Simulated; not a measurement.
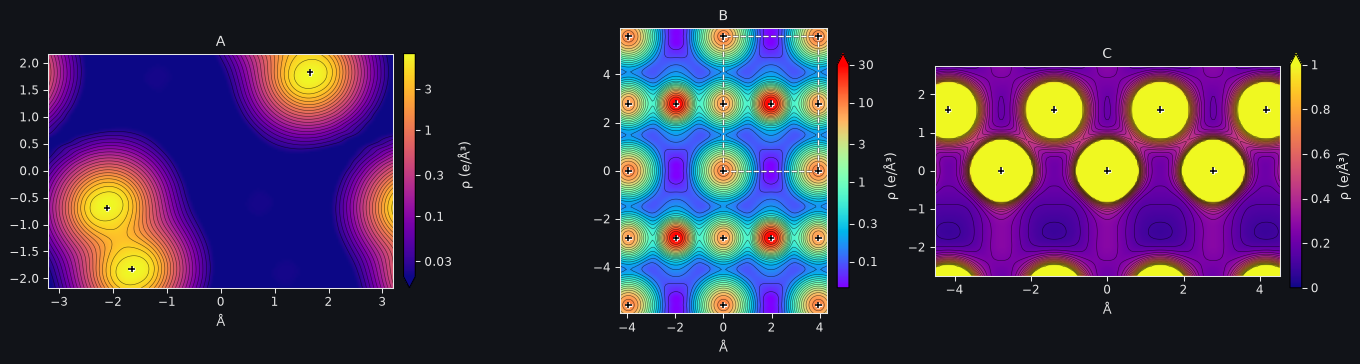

The valence electron density of 3 systems, each on a plane through atoms (crosses mark nuclei in the plane).

These are results of Kohn-Sham DFT of a periodic cell, PBEsol, built-in PAW, not measurements.

System 1: TiO, the (110) plane of the conventional cell. Space group P-6m2; computed pressure about 5 GPa in this cell.

```cif
data_structure
_symmetry_space_group_name_H-M 'P 1'
_symmetry_Int_Tables_number 1
_cell_length_a 2.7706
_cell_length_b 2.7706
_cell_length_c 2.7785
_cell_angle_alpha 90.000
_cell_angle_beta 90.000
_cell_angle_gamma 120.000
_cell_volume 18.47
loop_
_atom_site_label
_atom_site_type_symbol
_atom_site_fract_x
_atom_site_fract_y
_atom_site_fract_z
_atom_site_occupancy
Ti1 Ti 0.66667 0.33333 0.00000 1
O1 O 0.00000 0.00000 0.50000 1
```

System 2: O, the (010) plane of the conventional cell. Space group C2/m; a structure from a database of computed crystals, not necessarily the ambient phase; not relaxed (largest force 0.8 eV/Å); computed pressure about −4 GPa in this cell.

```
O
1.0
     5.70281    0.00000    0.00000
     0.00000    3.32483    0.00000
    -2.39449    0.00000    3.64705
O
4
Direct
  0.47455 0.50000 0.84443
  0.97455 0.00000 0.84443
  0.02545 0.00000 0.15557
  0.52545 0.50000 0.15557
```

System 3: FePbO3, the (101̄) plane of the conventional cell. Space group Pm-3m; a structure from a database of computed crystals, not necessarily the ambient phase; computed pressure about −13 GPa in this cell; spin-polarised.

```
Pb Fe O
1.0
     3.94754    0.00000    0.00000
     0.00000    3.94754    0.00000
     0.00000    0.00000    3.94754
Pb Fe O
1 1 3
Direct
  0.00000 0.00000 0.00000
  0.50000 0.50000 0.50000
  0.00000 0.50000 0.50000
  0.50000 0.00000 0.50000
  0.50000 0.50000 0.00000
```

Which map belongs to which system?

Answer. Panel A is system 2, O: the plane holds O. O–O (1.22 Å): ρ at the midpoint is about 3.5 e/Å³. Panel B is system 3, FePbO3: the plane holds Pb, Fe and O. Fe–O (1.97 Å): ρ is about 0.64 e/Å³ halfway. Panel C is system 1, TiO: the plane holds Ti and O. Ti–O (2.12 Å): ρ at the midpoint is about 0.45 e/Å³.

Wall time of the runs: PBEsol band structure (2 runs, 2 to 5 atoms), 6.3 to 16 s each on one thread of Intel Xeon at 2.3 GHz; PBEsol cell relaxation (2 atoms), 12 s on 2 threads of Arm Neoverse V2. Launch command of the longest: `dft run input.yaml --threads 1 --pin off --max-ram 3584MiB --backend cpu --events-out ev --progress --plain --runs-dir out`. This isn't a like-for-like benchmark. The hosts were shared, so the times are rough. The program was a development build.
